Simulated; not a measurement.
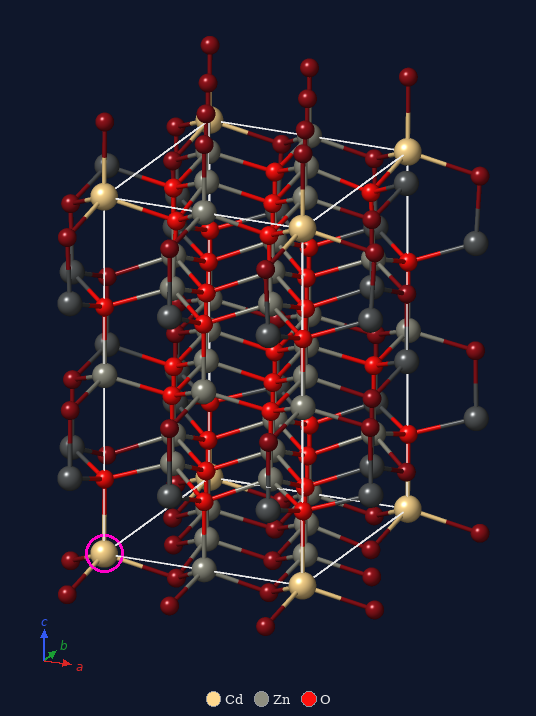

Drawn in the ball-and-stick manner and seen slightly off an axis. The cell (the run's own, in a reduced setting) is drawn as a box. The bonded neighbours beyond the faces are included, in fainter colours.

The composition is Zn23CdO24.

What is Zn bonded to?

Answer. Four O in a tetrahedral arrangement.

Describe the circled atom and its bonds.

Answer. It is the only cadmium atom in the cell, bonded to four O in a tetrahedral arrangement.

What is the topology of the bonding, in broad terms?

Answer. The bonds build a three-dimensional framework.

Origin of the cell: a measured structure from the Crystallography Open Database, repeated into a supercell with a point defect put in. The atoms were relaxed in a fixed cell with DFT, PBE, plane-wave PAW, scalar-relativistic, frozen cores.

At this level of theory the cell isn't at rest (compressed, at 7 GPa), so its distances can differ from those at equilibrium, the more so the softer the solid.

Time and hardware: the run behind this (48 atoms in its input) needed 9.2 min of wall time on 4 threads of Intel Xeon Platinum 8259CL (Skylake/Cascade Lake), with a peak memory of 5 GiB. The host was shared with other jobs. The program was a development build.
